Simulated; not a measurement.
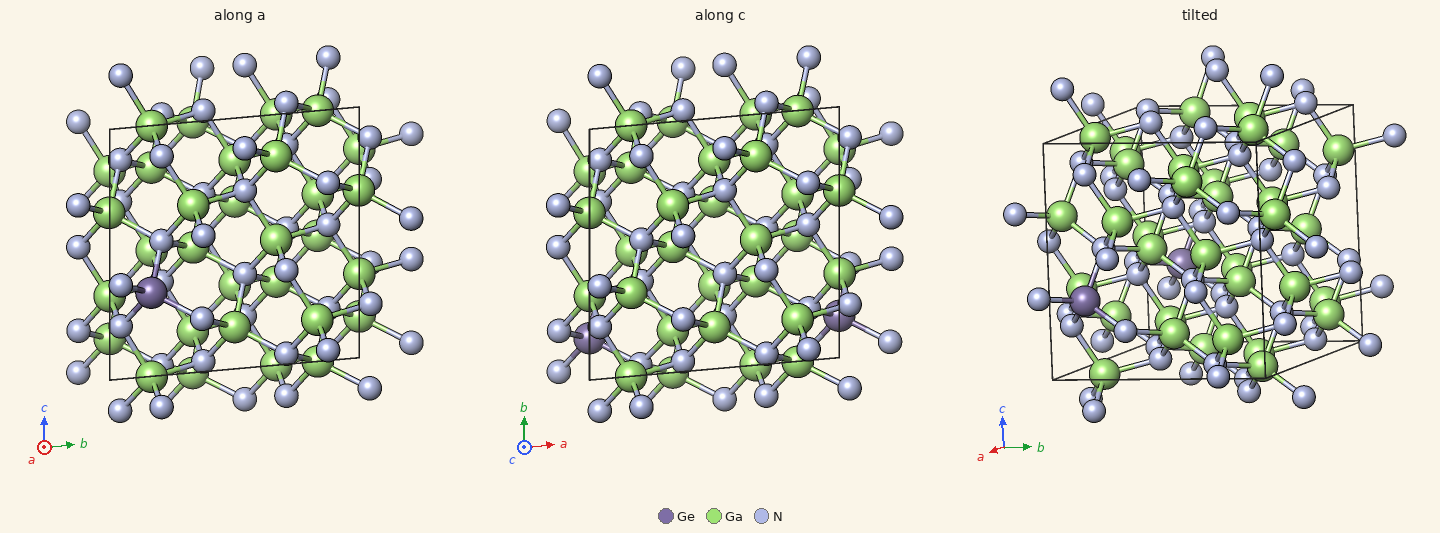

Drawn in the ball-and-stick manner and seen along the a axis, along the c axis and slightly off an axis. The simulation cell is drawn as a box. Some atoms of the next cells are drawn as well.

Caption:

- The solid is Ga₂₃GeN₂₄.
- It belongs to space group R3 (No. 146) and has a rhombohedral (trigonal R) lattice.
- The cell comprises 1 formula unit: 23 Ga, 1 Ge, 24 N.
- Each Ge has four N in a tetrahedral arrangement. Ga bonds to four N in a tetrahedral arrangement.
- Numbers of contacts at bonding distance: N 4.
- The bonds build a three-dimensional framework.

Its origin is a structure listed in the Materials Project, repeated into a supercell with a point defect put in. The atoms were relaxed in a fixed cell with DFT PBE, scalar-relativistic, plane waves, PAW.

Timing: the PBE relaxation behind this (48 atoms in its input) needed 48 s on 4 threads (processor not recorded). The program was a development build.
